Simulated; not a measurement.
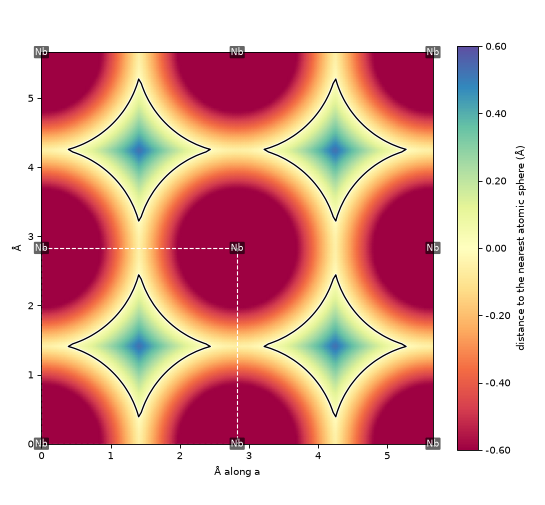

Map of the distance to the nearest atomic sphere in NbRh (P4/mmm, No. 123), computed on the section z = 0.000 (parallel to a and b; the dashed line is one cell). The black line marks the spheres' surfaces; positive values are empty space; unlabelled circles belong to atoms above or below the section.

The atoms' radii are metallic radii: Nb 1.46 Å, Rh 1.34 Å.

The cell is taken from the geometry relaxed at fixed volume with the program, DFT PBE, scalar-relativistic, plane waves, PAW.

```
Nb Rh
1.0
     2.83116    0.00000    0.00000
     0.00000    2.83116    0.00000
     0.00000    0.00000    3.84240
Nb Rh
1 1
Cartesian
  0.0000 0.0000 0.0000
  1.4156 1.4156 1.9212
```

Where is the largest hole in this section, and how large is it?

At 0.500, 0.500, 0.000 (fractional), where the distance reaches 0.54 Å; it is enclosed by 4 Nb + 2 Rh in an octahedral arrangement. It is the largest hole of the crystal.

How much of the crystal lies outside the spheres?

About 25 % of the cell's volume, and 17 % of this section's area.

What can pass through?

The largest sphere that fits anywhere has a diameter of 1.08 Å; the largest that can travel through the crystal, about 0.5 Å.

Time and hardware: the PBE fixed-volume relaxation behind this (2 atoms in its input) took 36 s on one thread of Arm Neoverse V1. Command: `dft run input.yaml --threads 1 --pin off --max-ram 2560MiB --backend cpu --events-out ev --progress --plain --runs-dir out`. The host was shared, and the program was a development build.
